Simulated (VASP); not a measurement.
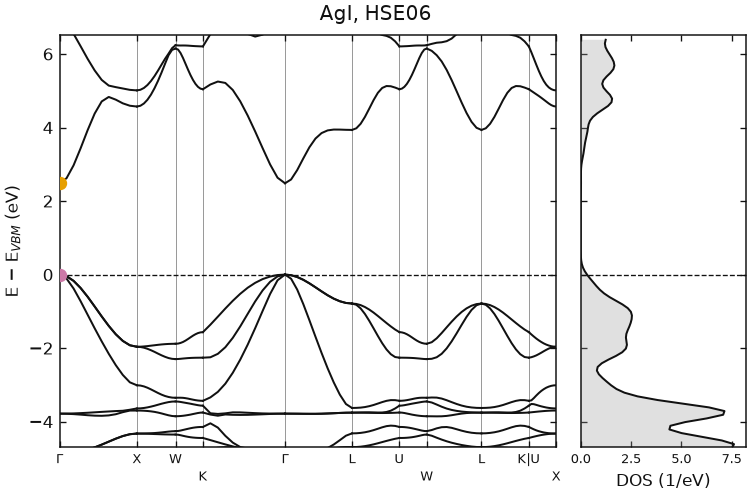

Write a caption that states what the plot shows.

Band structure and density of states of zincblende AgI, space group F-43m (No. 216), 2 atoms in the primitive cell (cubic a = 6.473 Å). VASP 6.6.1; HSE06, VASP PAW PBE potentials, release 64 (I, Ag), no spin polarisation, no spin-orbit coupling, 6×6×6 k mesh, 520 eV cutoff, Gaussian smearing of 0.02 eV. Energies are counted from the top of the valence band. The DOS curve is built from the levels of the k mesh with Gaussians 0.55 eV wide, which also blur the band edges; ripples of that width can come from the mesh.

The bands leave a gap. The gap along this path is 2.48 eV and direct: both edges lie at Γ. Three bands meet at the valence-band top at Γ: it is triply degenerate (spin aside). The top valence band spans 2.0 eV and the lowest conduction band 3.7 eV. The direct gaps are 6.61 eV at K, 2.48 eV at Γ and 6.61 eV at U.

The PAW data sets were made with another functional. Spin-orbit coupling is left out, which matters for I.

The HSE06 band structure behind this (2 atoms in its input) took 17 min of wall time on 4 MPI ranks of Intel Xeon 6975P-C (Granite Rapids). The command was `mpirun -np 4 vasp_std > vasp.out`. The host was shared with other jobs.
